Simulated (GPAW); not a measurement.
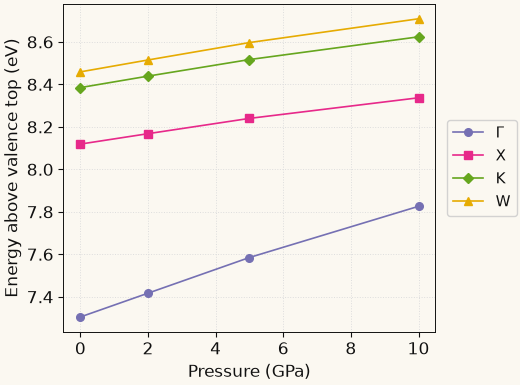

Lowest conduction level at each named k point, counted from the valence-band top at X.

System: fluorite-type CaF₂, space group Fm-3m, 3 atoms in the primitive cell. Cell and atoms are relaxed at each pressure; at 0 GPa, cubic a = 5.396 Å. Level of theory: PBEsol, PAW data sets generated in the run's folder for this functional, no spin polarisation, no spin-orbit coupling, 8×8×8 k mesh, 800 eV cutoff; code GPAW 26.7.0.

Q: How does each level move from 0 GPa to 10 GPa?

A: Γ rises by 0.53 eV, X rises by 0.22 eV, K rises by 0.23 eV and W rises by 0.25 eV.

Q: What are the pressure coefficients?

A: Straight lines through the points have slopes of +52 at Γ, +22 at X, +24 at K and +25 at W (meV per GPa).

Q: Which of these conduction levels is lowest, and does that change?

A: The lowest is the one at Γ, over the whole range, so among these points the gap stays indirect.

The values:
| pressure | Γ (eV) | X (eV) | K (eV) | W (eV) | volume (Å³/atom) |
| --- | --- | --- | --- | --- | --- |
| 0 GPa | 7.30 | 8.12 | 8.39 | 8.46 | 13.09 |
| 2 GPa | 7.42 | 8.17 | 8.44 | 8.52 | 12.84 |
| 5 GPa | 7.58 | 8.24 | 8.52 | 8.60 | 12.49 |
| 10 GPa | 7.83 | 8.34 | 8.62 | 8.71 | 12.02 |

Later steps reuse the first step's grids. LDA, GGA and most meta-GGA functionals understate gaps.

Cost: 4 timed runs behind this (PBEsol cell relaxation; inputs of 3 atoms) took 77 to 95 s of wall time each, on one thread of Arm Neoverse V1. The hosts were shared with other jobs.
